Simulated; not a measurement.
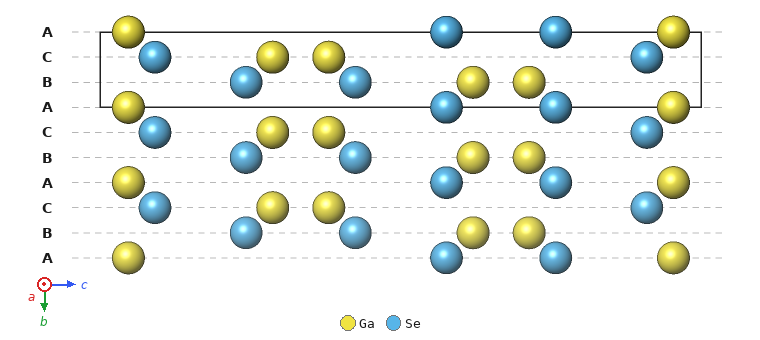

Projection along an edge of the hexagonal mesh, stacking direction c to the right. The dashed lines mark the three columns A (0, 0), B (1/3, 2/3) and C (2/3, 1/3). The sequence starts with the first layer at or above the cell's origin.

System GaSe; source of the atomic positions: the input geometry of an electronic-structure calculation (not necessarily at equilibrium).

### Read off the stacking sequence over one period.

Ga(A) – Se(C) – Se(B) – Ga(C) – Ga(C) – Se(B) – Se(A) – Ga(B) – Ga(B) – Se(A) – Se(C) – Ga(A) (twelve layers in 26.11 Å).

Heights of the layers:

| layer | atoms (column) | height (Å) | to next (Å) |
| --- | --- | --- | --- |
| 1 | Ga(A) | 1.22 | 1.15 |
| 2 | Se(C) | 2.38 | 3.96 |
| 3 | Se(B) | 6.34 | 1.16 |
| 4 | Ga(C) | 7.49 | 2.44 |
| 5 | Ga(C) | 9.93 | 1.15 |
| 6 | Se(B) | 11.08 | 3.96 |
| 7 | Se(A) | 15.04 | 1.16 |
| 8 | Ga(B) | 16.20 | 2.44 |
| 9 | Ga(B) | 18.63 | 1.15 |
| 10 | Se(A) | 19.79 | 3.96 |
| 11 | Se(C) | 23.75 | 1.16 |
| 12 | Ga(A) | 24.90 | 2.44 |

The PBEsol single point behind this (4 atoms in its input) needed 32 s (wall time) on one thread (processor not recorded). Launch command: `dft run input.yaml --threads 1 --pin off --max-ram 1228MiB --backend cpu --events-out ev --progress --plain --runs-dir out`. The program was a development build.
